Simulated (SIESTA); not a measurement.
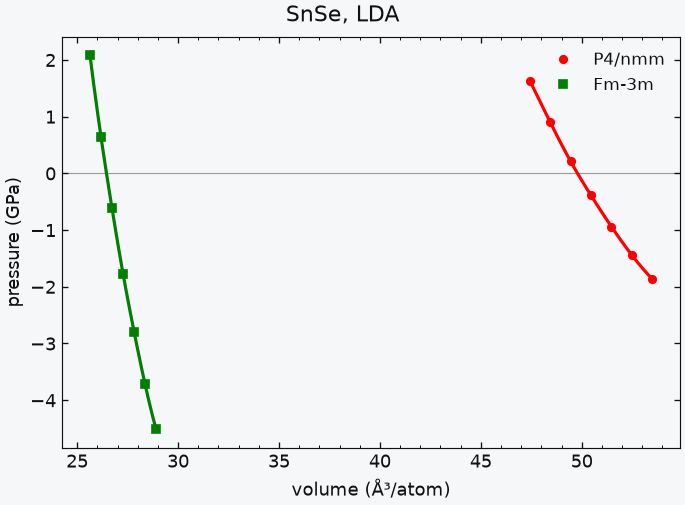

Figure. Pressure against volume, with one curve for each structure, for SnSe.

Settings that differ: P4/nmm: k mesh 6×6×3; Fm-3m: k mesh 8×8×8.

The fitted equilibrium volumes, smallest first, are Fm-3m 26.451, P4/nmm 49.793 Å³/atom. The fitted bulk moduli, smallest first, are P4/nmm 30.5, Fm-3m 61.8 GPa. For P4/nmm, the pressure falls from 1.63 GPa at volume 47.43 Å³/atom to −1.86 GPa at 53.49 Å³/atom, and changes sign near 49.8 Å³/atom. For Fm-3m, the pressure falls from 2.08 GPa at volume 25.63 Å³/atom to −4.51 GPa at 28.91 Å³/atom, and changes sign near 26.46 Å³/atom.

Computed with SIESTA 5.4.2: DFT in numerical atomic orbitals with pseudopotentials, no spin polarisation; energies at scaled volumes of the given cell, shape and fractions fixed, counted from the fit's minimum, third-order Birch-Murnaghan fit. Level: LDA.

occupations Fermi–Dirac; smearing width 0.05 eV; potentials PseudoDojo 0.4 standard, converted to PSML, two zetas on semicore shells.

Note: mulliken charges of long orbitals; the atomic fractions, and in a volume scan the shape, are frozen while scaling, which makes layered, chain and framework solids too stiff.

Run times: of two timed runs behind this (LDA equation of state; inputs of 2 to 4 atoms), the shorter needed 3.4 min of wall time and the longer 4.8 min, on one thread of Arm Neoverse V1 or Arm Neoverse V2. The hosts were shared, so the times are rough.
